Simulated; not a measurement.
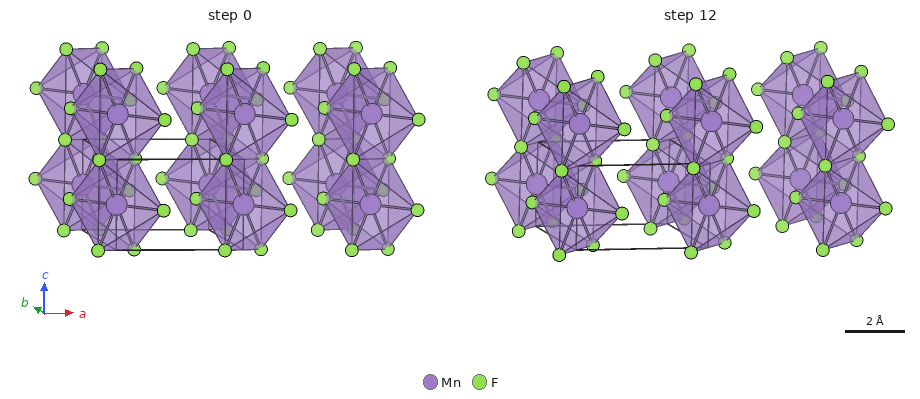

The structure of solid MnF₄ (set up in C2/m) (coarse preliminary run) before (left) and after (right) a relaxation, at one scale.

The picture is a polyhedral view of the cell of the calculation, repeated 2 × 1 × 2 with one cell outlined, seen slightly off an axis.

Case: 2 of 2 Li taken out, relaxed.

The calculation used DFT PBE+U+D3(BJ), scalar-relativistic, plane waves, PAW. Set-up: plane-wave cutoff 420 eV; k-point mesh 4 × 4 × 6; occupations gaussian; smearing width 0.1 eV; U Mn 3.9 eV; collinear spin; cell and atoms relaxed; force threshold 0.0325 eV/Å; at most 70 steps.

Question: What changed between the two?

Answer: Over 9 accepted moves (12 points after the start) the energy falls by 130 meV per atom. Largest force component: 1.4 eV/Å at the start, 0.014 eV/Å at the end. The pressure goes from −8.56 to 0.05 GPa. The SCF was repeated 3 times at an unchanged geometry on a basis and grid sized afresh for the cell, which shifted the energy by 0.7 meV per atom at most. The largest moves relative to the cell, 0.22 Å, are those of F atoms. Mn stays in place. The volume changes by −2.6 %, with a = b 4.598 → 4.712 Å (+2.5 %), c 3.189 → 2.948 Å (−7.5 %), α 92.8° → 90.1°, β 92.8° → 90.1°, γ 87.1° → 91.9°. Near-neighbour distances that change, for instance: F–Mn 2.219 → 1.906 Å, F–Mn 1.849 → 1.760 Å, F–Mn 1.898 → 1.906 Å. The space group stays C2/m (No. 12). Cost: 35 s on 2 threads of Intel(R) Xeon(R) 6975P-C (Granite Rapids), with other jobs on the host, peak memory 0.51 GiB.
